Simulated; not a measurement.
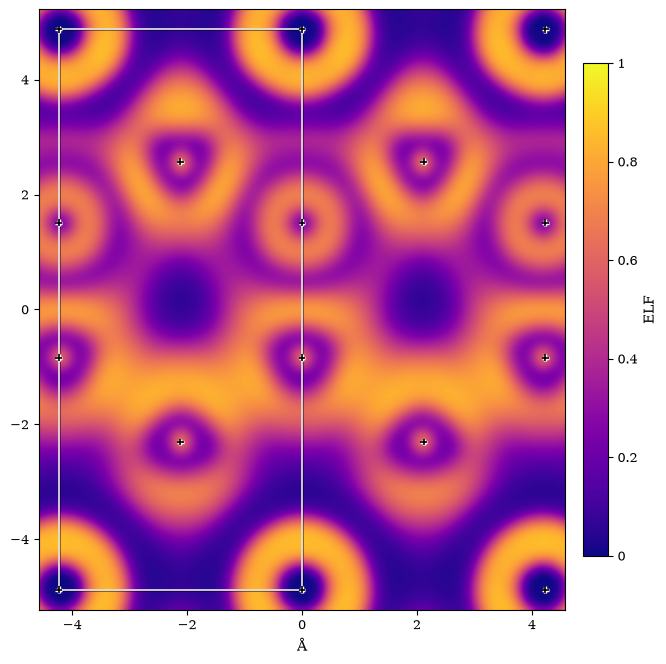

The electron localisation function on a plane through atoms (crosses mark nuclei in the plane).

All numbers below come from an electronic-structure code, DFT LDA, scalar-relativistic, plane waves, PAW.

Candidates:
A. P2W, a = 3.13 Å, b = 11.08 Å, c = 4.93 Å, α = 90.00°, β = 90.00°, γ = 90.00°. Space group Cmc2₁.
B. LaSi3Ir, a = 4.23 Å, b = 4.23 Å, c = 9.76 Å, α = 90.00°, β = 90.00°, γ = 90.00°. Space group I4mm; computed without spin polarisation.

Which candidate gave the map?

Candidate B: LaSi3Ir on the (010) plane of the conventional cell, which holds La, Si and Ir. Si–Ir (2.35 Å): the ELF peaks at about 0.75 in the valence shell of Si, 0.8 Å from its nucleus, and is about 0.45 at the midpoint. Si–Si (2.57 Å): the ELF peaks at about 0.80 between the atoms.

Run times: of two timed runs behind this (LDA cell relaxation), the shorter took 85 s of wall time and the longer 3.5 min, on 2 threads of Arm Neoverse V1 or Intel Xeon 6975P-C (Granite Rapids). Shared hosts; development build.
